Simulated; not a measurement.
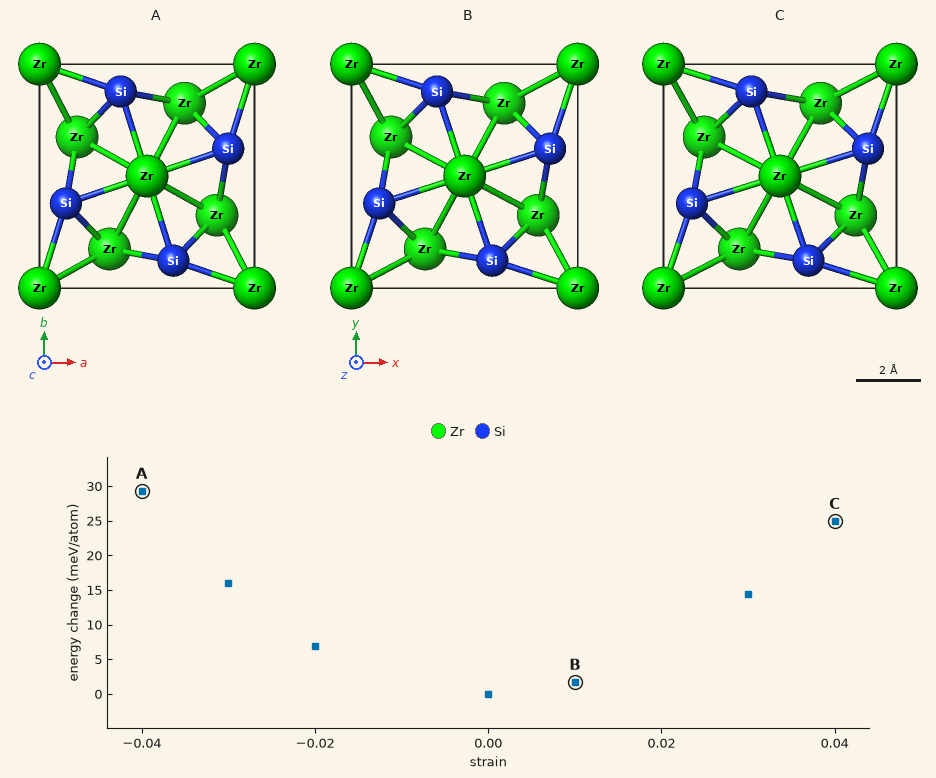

A scan of crystalline Zr$_{3}$Si$_{2}$ (P4/mbm): the cell is strained along x alone, with the atoms kept at their fractional coordinates. x, y and z are the Cartesian axes of the input. The lettered frames are marked on the plot. Style: ball-and-stick. Shown: the cell of the calculation, along the c axis.

Theory: DFT PBEsol, scalar-relativistic, plane waves, PAW. Set-up: plane-wave cutoff 420 eV; k-point mesh 6 × 6 × 12; occupations gaussian; smearing width 0.15 eV; no spin polarisation. Energies (free energies at the smearing named) are counted from the relaxed crystal.

Question: Describe the profile.

Answer: Of the computed points the lowest is at the strain 0.00, 0.0 meV/atom. The curvature at zero strain, (1/V) d²E/dε², is about 300 GPa; it is C₁₁ with clamped ions. The distortion takes the space group from P4/mbm to Pbam. At the strain −0.04 the cell of the drawing goes a 7.066 → 6.783 Å.

Cost: 7 of the runs behind this (PBEsol single point; inputs of 10 atoms) needed 19 to 44 s of wall time each (median 30 s), on 2 threads of Arm Neoverse V2. The hosts were shared, so the times are rough. The program was a development build.
